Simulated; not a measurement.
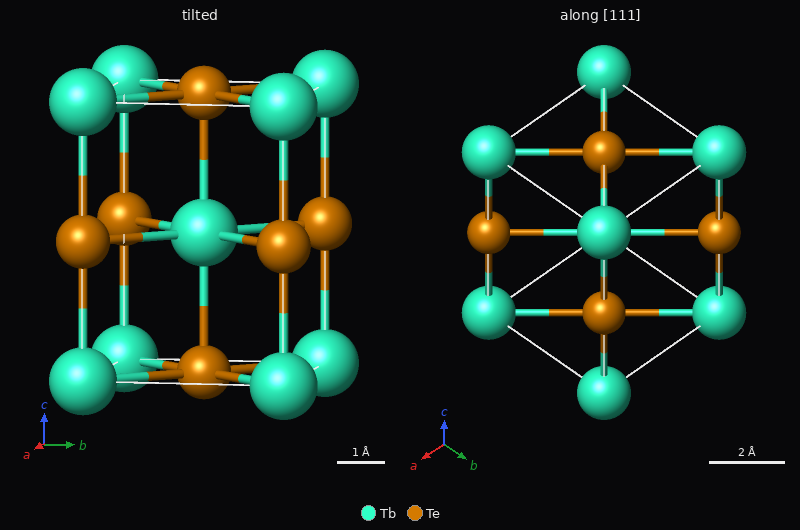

The crystal in a ball-and-stick representation, seen slightly off an axis and along [111]. The edges of the conventional unit cell are marked. Cell: a = 4.364 Å, b = 4.364 Å, c = 5.988 Å, α = 90.00°, β = 90.00°, γ = 90.00°.

Caption:

- Formula: TbTe.
- Its lattice is body-centred tetragonal, its space group I4/mmm (No. 139).
- Content of the cell: 2 Tb, 2 Te (Z = 2).
- The Tb atoms are each bonded to six Te in an octahedral arrangement at about 3.0 to 3.1 Å. Around each Te lie six Tb in an octahedral arrangement at about 3.0 to 3.1 Å.
- The bonds build a three-dimensional framework.

The structure was taken from a structure as deposited in the Crystallography Open Database. The cell was then strained or its atoms displaced on purpose. The program was used for an electronic-structure calculation on it.

At this level of theory the cell isn't at rest (compressed, at 5 GPa), so its distances can differ from those at equilibrium, the more so the softer the solid.

Time and hardware: the run behind this (2 atoms in its input) took 3.7 min of wall time on one thread (processor not recorded). Command: `dft run input.yaml --threads 1 --pin off --max-ram 3072MiB --backend cpu --events-out ev --progress --plain --runs-dir out`. The program was a development build.
